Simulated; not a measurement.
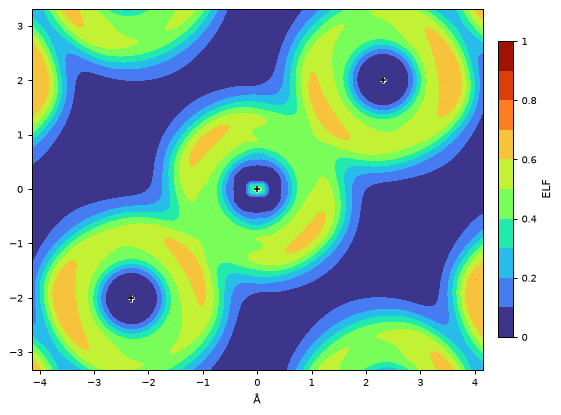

The ELF on a plane through atoms (crosses mark nuclei in the plane).

Theory: Kohn-Sham DFT of a periodic cell, PBEsol, built-in PAW.

Candidates:
A. Ti, a = 4.03 Å, b = 4.03 Å, c = 4.03 Å, α = 90.00°, β = 90.00°, γ = 90.00°. Space group Fm-3m.
B. Te, a = 7.59 Å, b = 4.27 Å, c = 5.94 Å, α = 90.00°, β = 90.90°, γ = 90.00°. Space group C2/m; a structure from a database of computed crystals, not necessarily the ambient phase.
C. CuSiO3, a = 8.96 Å, b = 2.86 Å, c = 4.92 Å, α = 90.00°, β = 90.00°, γ = 90.00°. Space group Pmma; a structure from a database of computed crystals, not necessarily the ambient phase; not relaxed (largest force 0.6 eV/Å); computed pressure about −3 GPa in this cell.

**Which candidate gave the map?**

Candidate B: Te on the (010) plane of the conventional cell, which holds Te. Te–Te (3.07 Å): the ELF peaks at about 0.65 between the atoms.

Run times: 3 timed runs behind this (PBEsol single point) took 0.49 to 11 s of wall time each, on 1 to 4 threads of Arm Neoverse V2 or Intel Xeon at 2.3 GHz. The hosts were shared, so the times are rough. The program was a development build.
